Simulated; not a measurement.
Geometry relaxation of FeSi (part 2 of 2)

The same run, continued: FeSi (P2₁3, 8 atoms in the cell); DFT PBE, scalar-relativistic, plane waves, PAW, no spin polarisation; cutoff 420 eV, 8×8×8 k-mesh, Gaussian smearing of 0.01 eV. The structure derives from an entry of the Crystallography Open Database.

Geometry of the input (Å; fractional positions):
```
4.2174  0.0000  0.0000
0.0000  4.2174  0.0000
0.0000  0.0000  4.2174
Fe 0.1414  0.1414  0.1414
Fe 0.3586  0.8586  0.6414
Fe 0.6414  0.3586  0.8586
Fe 0.8586  0.6414  0.3586
Si 0.8432  0.8432  0.8432
Si 0.6568  0.1568  0.3432
Si 0.3432  0.6568  0.1568
Si 0.1568  0.3432  0.6568
```

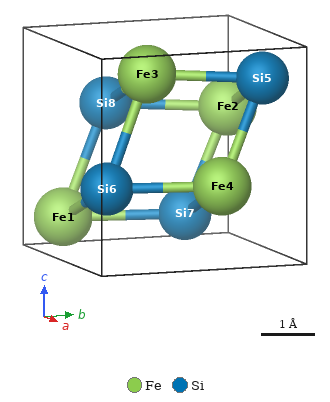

**Figure 1.** The geometry at step 3 of the log (ball-and-stick view of the cell of the calculation, seen slightly off an axis; atoms are numbered from 1 in the order of the input).

### Output, continued
```
--- Per-component energies (eV) ---
  E_band       = -557.965076
  E_kinetic    = 1656.473967
  E_local      = -9784.795454  (includes V_loc(G=0)·N_el)
  E_nonlocal   = 951.399216
  E_hartree    = 4325.060908
  E_xc         = -724.946451
  E_vxc        = -838.147583  (∫ρ·V_xc dr)
  E_paw        = -7508.881016  (= ΣΔE_a)
  E_vpaw       = -1193.020290  (= ΣTr[D̂ρ^β])
  E_aug_tail   = 0.003253  (compensation charges beyond the density's cutoff)
  E_ewald      = -9381.809340
  E_smearing   = -0.000000  (= −TS)
  E_closure    = 0.000000  (closes the sum)
  Σ components = -20467.494917   (vs F -20467.494917, Δ=0.00e0)
--- Forces (eV/Å), atoms counted from 1 ---
  atom   1  Fe    -0.00041746    -0.00041746    -0.00041746
  atom   2  Fe     0.00041746     0.00041746    -0.00041746
  atom   3  Fe    -0.00041746     0.00041746     0.00041746
  atom   4  Fe     0.00041746    -0.00041746     0.00041746
  atom   5  Si    -0.00027029    -0.00027029    -0.00027029
  atom   6  Si     0.00027029     0.00027029    -0.00027029
  atom   7  Si    -0.00027029     0.00027029     0.00027029
  atom   8  Si     0.00027029    -0.00027029     0.00027029
  max |Σ_I F_I| component: 7.87e-17 eV/Å
--- Stress (GPa, compression-positive) ---
       50.702506      -0.000000      -0.000000
       -0.000000      50.702506       0.000000
       -0.000000       0.000000      50.702506
  P = ⅓ Tr σ = 50.7025 GPa (507.025 kbar)
--- Band table (eV; the first three rows and the last of 45) ---
  k-point 0: bands = ["-66.7288", "-66.6892", "-66.6892", "-66.6892", "-33.1012", "-33.1012", "-33.1012", "-32.9874", "-32.8017", "-32.8017", "-32.8017", "-32.6992", "-32.6992", "-32.6609", "-32.6609", "-32.6609", "5.4648", "11.3665", "11.3665", "11.3665", "14.2826", "14.2826", "14.2826", "15.8905", "15.8905", "15.8905", "16.5298", "16.7186", "16.7186", "17.0944", "17.0944", "17.0944", "17.7567", "17.7567", "17.7567", "19.6884", "19.6884", "19.6884", "19.9681", "19.9681", "20.8966", "20.8966", "20.8966", "23.9283", "23.9283", "23.9283", "24.3433", "24.3433"]
  k-point 1: bands = ["-66.7276", "-66.6937", "-66.6888", "-66.6861", "-33.1116", "-33.1027", "-33.0868", "-32.9905", "-32.8179", "-32.8057", "-32.7813", "-32.6986", "-32.6952", "-32.6655", "-32.6640", "-32.6579", "5.5975", "10.5612", "11.4345", "11.9755", "13.7678", "14.3616", "14.8380", "15.2765", "15.6048", "16.4758", "16.5607", "16.7384", "16.9007", "17.0590", "17.1076", "17.1117", "17.6135", "17.7376", "18.0128", "19.4998", "19.5402", "19.9079", "19.9227", "19.9687", "20.6371", "20.8352", "21.2463", "23.4940", "23.5377", "23.9675", "23.9903", "24.6412"]
  k-point 2: bands = ["-66.7243", "-66.6995", "-66.6878", "-66.6846", "-33.1173", "-33.1065", "-33.0694", "-32.9996", "-32.8287", "-32.8150", "-32.7586", "-32.6972", "-32.6856", "-32.6724", "-32.6709", "-32.6573", "5.9901", "9.5526", "11.6351", "12.5031", "13.3740", "14.5055", "14.7363", "15.1725", "15.4715", "16.1973", "16.8108", "16.9021", "17.0465", "17.1257", "17.1861", "17.2295", "17.6682", "17.7098", "18.1698", "19.0869", "19.4693", "19.8044", "19.9765", "20.0322", "20.4464", "20.6630", "21.7202", "22.9906", "23.1598", "23.5016", "23.9785", "25.0008"]
  k-point 44: bands = ["-66.6989", "-66.6989", "-66.6989", "-66.6989", "-33.0792", "-33.0792", "-33.0792", "-33.0792", "-32.7872", "-32.7872", "-32.7872", "-32.7872", "-32.6548", "-32.6548", "-32.6548", "-32.6548", "10.1188", "10.1188", "10.1188", "10.1188", "12.7966", "12.7966", "12.7966", "12.7966", "16.6518", "16.6518", "16.6518", "16.6518", "16.9858", "16.9858", "16.9858", "16.9858", "19.1165", "19.1165", "19.1165", "19.1165", "19.1797", "19.1797", "19.1797", "19.1797", "20.6636", "20.6636", "20.6636", "20.6636", "26.7698", "26.7698", "26.7698", "26.7698"]
--- Relaxed structure (3 steps of the walk, 3 accepted, 1 SCFs on fresh bases) ---
  F+E_penalty+E_count = -20467.49491711 eV   max|allowed force component| = 4.175e-4 eV/Å   (the final SCF, on the basis selected at the relaxed cell)
  cell:  # Å, volume = 74.9809 Å³
    - [4.216804761214873, 8.024708101613482e-35, -1.98210290109853e-33]
    - [8.024708101613482e-35, 4.216804761214873, -4.012354050806741e-36]
    - [-1.98210290109853e-33, -4.012354050806741e-36, 4.216804761214873]
  atoms:
    - { symbol: Fe, position: [0.1414065754206346, 0.1414065754206346, 0.1414065754206346] }
    - { symbol: Fe, position: [0.3585934245793655, 0.8585934245793654, 0.6414065754206346] }
    - { symbol: Fe, position: [0.6414065754206346, 0.3585934245793655, 0.8585934245793654] }
    - { symbol: Fe, position: [0.8585934245793654, 0.6414065754206346, 0.3585934245793655] }
    - { symbol: Si, position: [0.8431497857182457, 0.8431497857182457, 0.8431497857182457] }
    - { symbol: Si, position: [0.6568502142817542, 0.1568502142817542, 0.34314978571824584] }
    - { symbol: Si, position: [0.34314978571824584, 0.6568502142817542, 0.1568502142817542] }
    - { symbol: Si, position: [0.1568502142817542, 0.34314978571824584, 0.6568502142817542] }
```

### Trajectory as extended XYZ (Å, eV, eV/Å), 4 frames, from step=1 to step=4
```
8
Lattice="4.2174 0.0000 0.0000 0.0000 4.2174 0.0000 0.0000 0.0000 4.2174" Properties=species:S:1:pos:R:3:forces:R:3 step=1 energy=-20467.50439 pressure_GPa=50.52
Fe    0.5965    0.5965    0.5965   -0.0042  -0.0042  -0.0042
Fe    1.5122    3.6209    2.7052    0.0042   0.0042  -0.0042
Fe    2.7052    1.5122    3.6209   -0.0042   0.0042   0.0042
Fe    3.6209    2.7052    1.5122    0.0042  -0.0042   0.0042
Si    3.5559    3.5559    3.5559   -0.0009  -0.0009  -0.0009
Si    2.7702    0.6615    1.4472    0.0009   0.0009  -0.0009
Si    1.4472    2.7702    0.6615   -0.0009   0.0009   0.0009
Si    0.6615    1.4472    2.7702    0.0009  -0.0009   0.0009
8
Lattice="4.2170 0.0000 0.0000 0.0000 4.2170 0.0000 0.0000 0.0000 4.2170" Properties=species:S:1:pos:R:3:forces:R:3 step=2 energy=-20467.49805 pressure_GPa=50.64
Fe    0.5964    0.5964    0.5964   -0.0023  -0.0023  -0.0023
Fe    1.5121    3.6206    2.7049    0.0023   0.0023  -0.0023
Fe    2.7049    1.5121    3.6206   -0.0023   0.0023   0.0023
Fe    3.6206    2.7049    1.5121    0.0023  -0.0023   0.0023
Si    3.5556    3.5556    3.5556   -0.0006  -0.0006  -0.0006
Si    2.7699    0.6614    1.4471    0.0006   0.0006  -0.0006
Si    1.4471    2.7699    0.6614   -0.0006   0.0006   0.0006
Si    0.6614    1.4471    2.7699    0.0006  -0.0006   0.0006
8
Lattice="4.2168 0.0000 0.0000 0.0000 4.2168 0.0000 0.0000 0.0000 4.2168" Properties=species:S:1:pos:R:3:forces:R:3 step=3 energy=-20467.49493 pressure_GPa=50.70
Fe    0.5963    0.5963    0.5963   -0.0004  -0.0004  -0.0004
Fe    1.5121    3.6205    2.7047    0.0004   0.0004  -0.0004
Fe    2.7047    1.5121    3.6205   -0.0004   0.0004   0.0004
Fe    3.6205    2.7047    1.5121    0.0004  -0.0004   0.0004
Si    3.5554    3.5554    3.5554   -0.0003  -0.0003  -0.0003
Si    2.7698    0.6614    1.4470    0.0003   0.0003  -0.0003
Si    1.4470    2.7698    0.6614   -0.0003   0.0003   0.0003
Si    0.6614    1.4470    2.7698    0.0003  -0.0003   0.0003
8
Lattice="4.2168 0.0000 0.0000 0.0000 4.2168 0.0000 0.0000 0.0000 4.2168" Properties=species:S:1:pos:R:3:forces:R:3 step=4 energy=-20467.49492 pressure_GPa=50.70
Fe    0.5963    0.5963    0.5963   -0.0004  -0.0004  -0.0004
Fe    1.5121    3.6205    2.7047    0.0004   0.0004  -0.0004
Fe    2.7047    1.5121    3.6205   -0.0004   0.0004   0.0004
Fe    3.6205    2.7047    1.5121    0.0004  -0.0004   0.0004
Si    3.5554    3.5554    3.5554   -0.0003  -0.0003  -0.0003
Si    2.7698    0.6614    1.4470    0.0003   0.0003  -0.0003
Si    1.4470    2.7698    0.6614   -0.0003   0.0003   0.0003
Si    0.6614    1.4470    2.7698    0.0003  -0.0003   0.0003
```

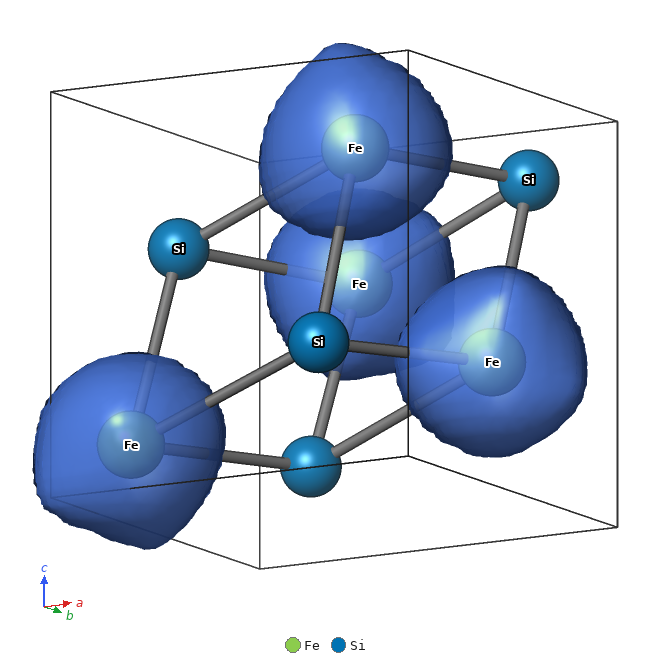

**Figure 2.** Isosurface of the valence charge density (pseudo) at 0.6 e/Å³ (blue), seen at an oblique angle. Sticks mark near contacts. The outline is the cell set on symmetry axes. At this value the density breaks into separate islands; it holds about 70 % of the electrons treated as valence (semicore included). It is pinched off along the Fe–Si (2.18 Å) and Fe–Si (2.33 Å) contacts. On the grid the lowest density along these lines, outside the cores, is 0.52 e/Å³ (Fe–Si, 2.18 Å) and 0.47 e/Å³ (Fe–Si, 2.33 Å). In a PAW calculation such maps are meaningful between the atoms, not at the nuclei.

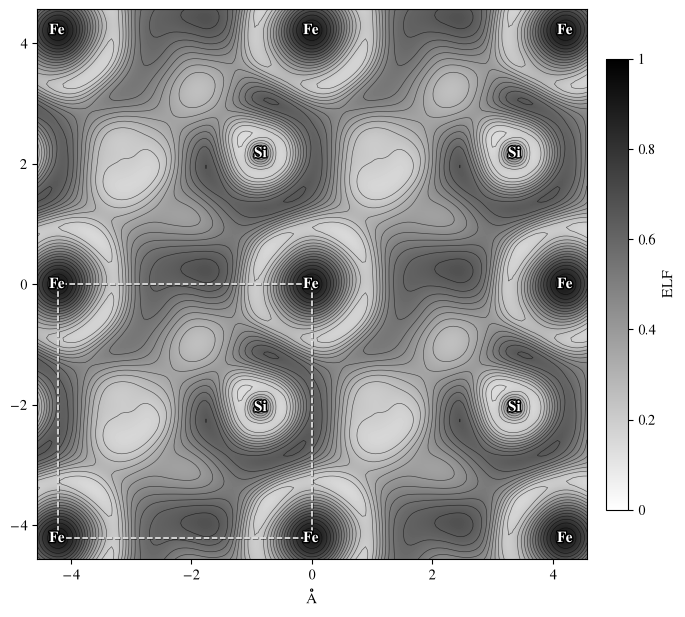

**Figure 3.** Electron localisation function on the (100) plane of the conventional cell. Fe–Si (2.33 Å): the ELF is about 0.45 at the midpoint. The strong features right at Fe lie inside the PAW spheres (semicore, d or f shells) and say nothing about bonding.

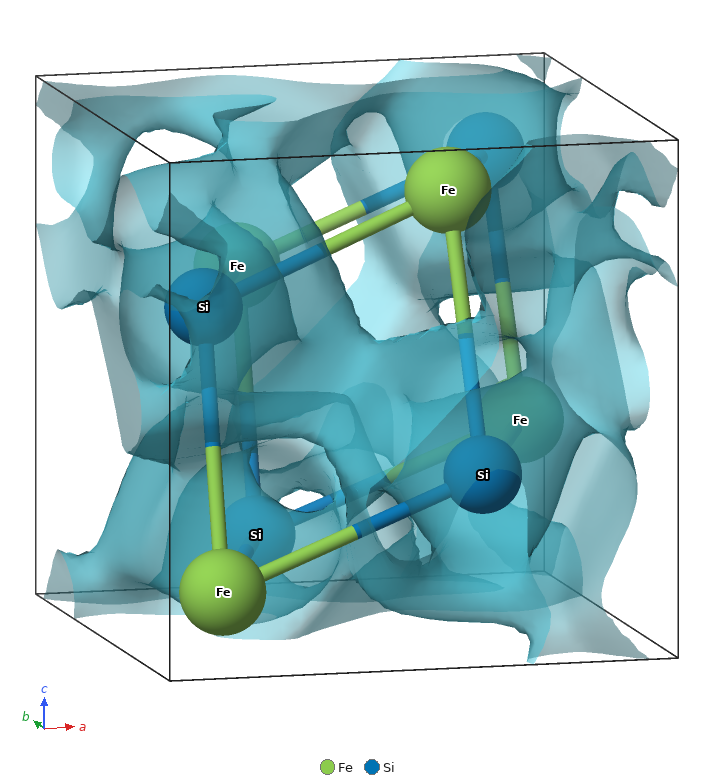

**Figure 4.** Isosurface of the electron localisation function at 0.5 (cyan), seen slightly off an axis. Core shells and regions of very low density are left out. Sticks mark near contacts. The outline is the cell set on symmetry axes. Values along some short contacts: Fe–Si (2.18 Å): the ELF is about 0.40 at the midpoint. Fe–Si (2.33 Å): the ELF is about 0.45 at the midpoint.

### Summary

| quantity | value |
| --- | --- |
| outcome | converged |
| space group (tolerance 0.01 Å) | P2₁3 (198) |
| electrons treated | 80 |
| free energy | −20467.4949 eV |
| Fermi energy | 20.144 eV |
| gap on the k-point mesh | 0.16 eV |
| pressure | 50.70 GPa |
| final volume | 74.98 Å³ |
| largest force (length of the vector) at the end | 0.001 eV/Å |
| final cell | a = 4.217 Å, b = 4.217 Å, c = 4.217 Å, α = 90.00°, β = 90.00°, γ = 90.00° |
| wall time | 51 s (CPU time 1.7 min) |
| peak memory | 0.42 GiB |

The run has no spin polarisation, so a magnetic state may lie lower. The cell was relaxed to the target pressure of the input; what is minimised is then the enthalpy E + pV.

Hardware used: 2 threads of Arm Neoverse V1. The host was shared, and the program was a development build.
